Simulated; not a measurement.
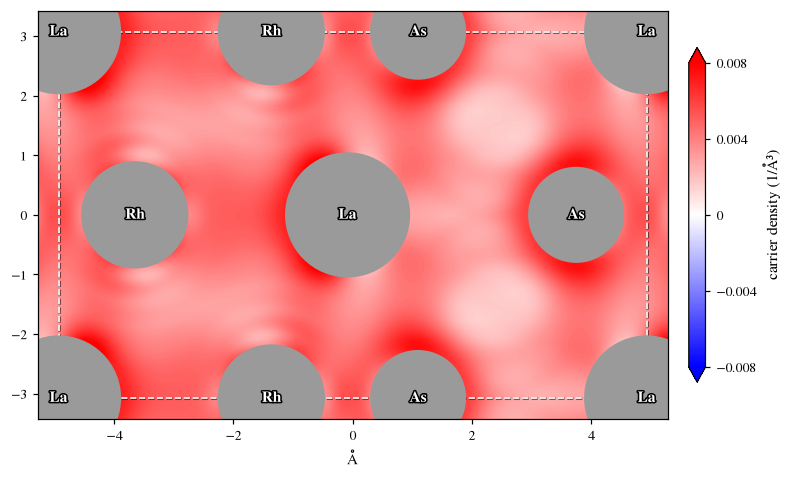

*LaAs₂Rh₂. Where the extra electron sits when 0.5 electron is added to the 10-atom cell of the calculation (uniform compensating background, atoms fixed); the change of density for each carrier, counted positive where the carrier is: a map on the (110) plane of the conventional cell, with grey discs over the atomic cores. Cores are masked to 1.0 Å (La), 0.8 Å (As) and 0.9 Å (Rh).*

Space group P4/nmm; spin-polarised. The cell comes from a database of computed structures, not from a measurement.

The calculation used DFT PBE, scalar-relativistic, plane waves, PAW.

In a PAW calculation such maps are meaningful between the atoms, not at the nuclei.

```
La As Rh
1.0
     4.34680    0.00000    0.00000
     0.00000    4.34680    0.00000
     0.00000    0.00000    9.86893
La As Rh
2 4 4
Direct
  0.00000 0.50000 0.25427
  0.50000 0.00000 0.74573
  0.00000 0.00000 0.50000
  0.50000 0.50000 0.50000
  0.00000 0.50000 0.86566
  0.50000 0.00000 0.13434
  0.00000 0.00000 0.00000
  0.50000 0.50000 0.00000
  0.00000 0.50000 0.61606
  0.50000 0.00000 0.38394
```

Where does the doped charge go?

Summed over atomic cells sized by the Bader volumes, the added electron divides as Rh about 40 %, As about 35 % and La about 25 %; these cells fill 20 % (La), 40 % (As) and 40 % (Rh) of the volume, so no element is strongly preferred.
- Over the whole cell, outside the cores, it is densest at the edge of the masked core of Rh.
- The counter-flow of charge adds up to under 0.1 e for each carrier.
- These are shares of the net change, screening included; the states that take the carrier can be more concentrated.
- The cell's moment goes from 0.00 to 0.20 μB.

Of two timed runs behind this (inputs of 10 atoms), the shorter took 4.9 min of wall time and the longer 5 min, on 2 threads of Arm Neoverse N1. Launch command: `dft run input.yaml --threads 2 --pin off --max-ram 4096MiB --backend cpu --events-out ev --progress --plain --runs-dir out`. The hosts were shared, and the program was a development build.
